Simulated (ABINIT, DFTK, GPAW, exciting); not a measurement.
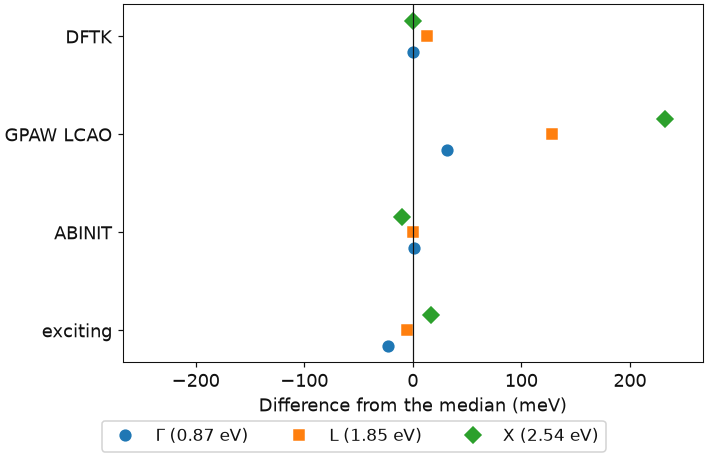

Lowest conduction level at each named k point, counted from the valence-band top at Γ, for zincblende CdTe, space group F-43m, 2 atoms in the primitive cell; cubic a = 6.410 Å. Four programs ran PBE (no spin polarisation, no spin-orbit coupling) on the same cell and 6×6×6 k mesh. The plot shows each result less the median of the plane-wave and all-electron runs, which the legend gives.

> How well do the programs agree?

The plane-wave and all-electron programs (exciting, DFTK and ABINIT) agree within 27 meV at these points; their potentials differ as well, also in the shells treated as valence. GPAW LCAO departs by up to +232 meV (at X).

```csv
program,kind,valence electrons,Γ (eV),L (eV),X (eV)
exciting,all-electron,–,0.850,1.840,2.561
ABINIT,plane waves,18,0.875,1.845,2.534
GPAW LCAO,local basis,18,0.904,1.973,2.776
DFTK,plane waves,36,0.873,1.859,2.544
```

Settings. all-electron LAPW+lo, shipped species files, valence relativity iora*, Gaussian smearing of 0.005 eV (exciting). JTH PAW PBE v2.0, 463 eV cutoff, Fermi-Dirac smearing of 0.05 eV (ABINIT 10.8.3 (patched build)). GPAW PAW data sets (gpaw-data 1.2.1), lcao:dzp basis, Fermi-Dirac smearing of 0.05 eV (GPAW 26.7.0). SG15 1.2 (PBE), 952 eV cutoff, Fermi-Dirac smearing of 0.05 eV (DFTK 0.8.2).

Spin-orbit coupling is left out, which matters for Te. LDA, GGA and most meta-GGA functionals understate gaps. GPAW LCAO: the basis of atomic orbitals isn't converged, which shifts gaps and empty levels.

Wall times with 2 atoms in the input: PBE band structure in GPAW, 35 s on one thread. Each time covers all that its run computed. The hosts were shared, so the times are rough.
